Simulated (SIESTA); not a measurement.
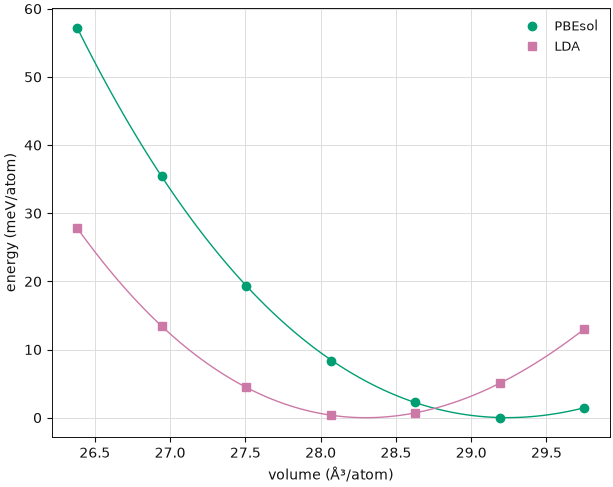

Figure. Energy against volume, with one curve for each functional, for HgSe (space group F-43m).

The fitted equilibrium volumes, smallest first, are LDA 28.300, PBEsol 29.238 Å³/atom. The fitted bulk moduli, smallest first, are PBEsol 53.4, LDA 61.0 GPa.

Computed with SIESTA 5.4.2: DFT in numerical atomic orbitals with pseudopotentials, no spin polarisation; energies at scaled volumes of the given cell, shape and fractions fixed, counted from the fit's minimum, third-order Birch-Murnaghan fit. All runs: no spin polarisation.

k mesh 8×8×8; occupations Fermi–Dirac; smearing width 0.05 eV; potentials PseudoDojo 0.4 standard, converted to PSML, two zetas on semicore shells.

Caveats: mulliken charges of long orbitals; short basis over semicore shells; spin-orbit coupling left out, heavy elements; valence orbitals made in semicore potential.

Timing: 16 timed runs behind this (inputs of 2 atoms) took 19 s to 2.6 min of wall time each (median 21 s), on one thread of Intel Xeon 6975P-C (Granite Rapids). The hosts were shared with other jobs.
